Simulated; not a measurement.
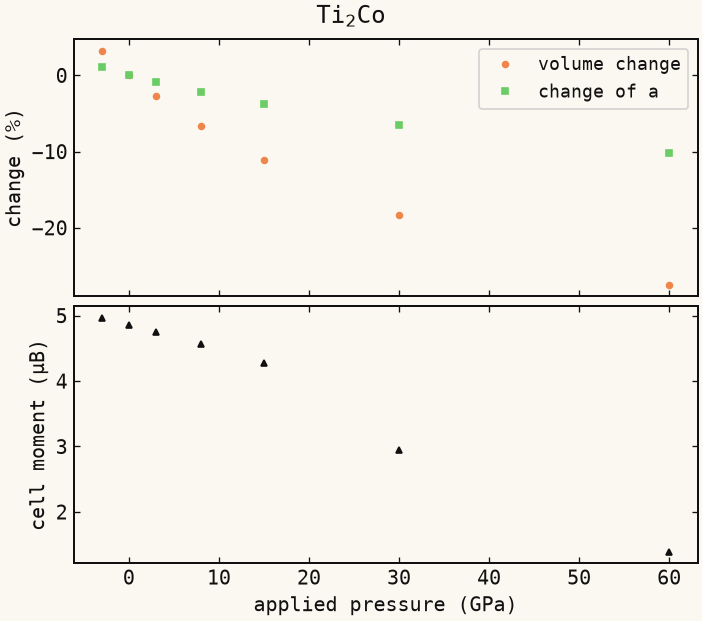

Plotted: volume change, change of a and cell moment against applied pressure for Ti₂Co, space group Fd-3m (No. 227).

Cell as given: a = 5.041 Å, b = 5.041 Å, c = 5.041 Å, α = 60.00°, β = 60.00°, γ = 60.00°; 6 atoms.

How it was computed, with an electronic-structure code: volume, enthalpy and cell of a crystal along a series of hydrostatic pressures at zero temperature, keeping its symmetry; changes are against the given cell; the k mesh follows the cell and the gap; plane waves with PAW datasets, Γ-centred k mesh. Level: r2SCAN, collinear spin. The state reached is ferromagnetic.

wave cutoff 500 eV; occupations Gaussian; k mesh at zero pressure 10×10×10; smearing width at zero pressure 0.1 eV.

The change of b equals the change of a; the change of c equals the change of a.

Question: How does the volume change vary with applied pressure?

Answer: It falls from 3.17 % at applied pressure −3 GPa to −27.49 % at 60 GPa.

Question: What does the change of a do across the range?

Answer: It falls from 1.04 % at applied pressure −3 GPa to −10.16 % at 60 GPa.

Note: state may not be the lowest.

Timing: 7 timed runs behind this (inputs of 6 atoms) needed 2.3 to 5 min of wall time each (median 3.2 min), on one thread of Arm Neoverse V1 or virtual AMD Turin (Zen 5). Among them: r2SCAN cell relaxation, 5 min. The hosts were shared, so the times are rough. The program was a development build.
